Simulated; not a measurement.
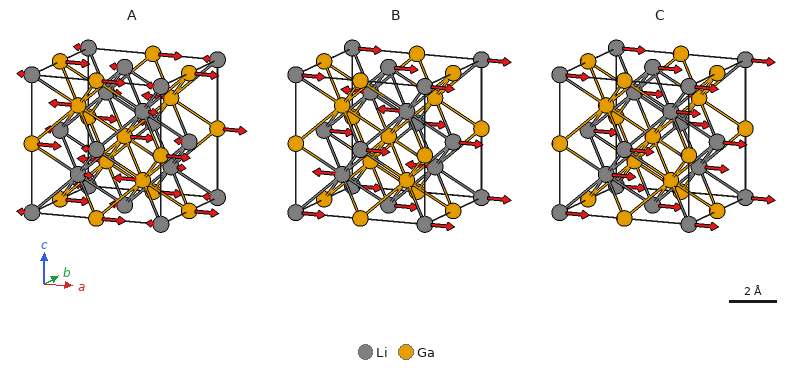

Modes of solid LiGa, space group Fd-3m (No. 227), at the zone centre (one member of each degenerate set). Displacements are drawn as red arrows; their common scale and sign are arbitrary. The picture is a ball-and-stick view of the conventional cell (4 times the calculation's cell), seen slightly off an axis. Lengths and directions refer to the drawn axes.

Computed with DFT LDA, scalar-relativistic, plane waves, PAW.

The frequencies depend somewhat on the k-mesh and the smearing.

Which are infrared-active and which Raman-active?

Answer. A is T₂g, Raman-active by symmetry (182 cm⁻¹). B is T₂g, Raman-active by symmetry (374 cm⁻¹). C is T₁u, infrared-active by symmetry (259 cm⁻¹). The crystal has a centre of inversion, so no mode is both. In a metal the free carriers screen the infrared response.

A run of the LDA phonon calculation behind this took 55 s of wall time on one thread of Arm Neoverse V2, with a peak memory of 0.89 GiB. The host was shared, so the time is rough. The program was a development build.
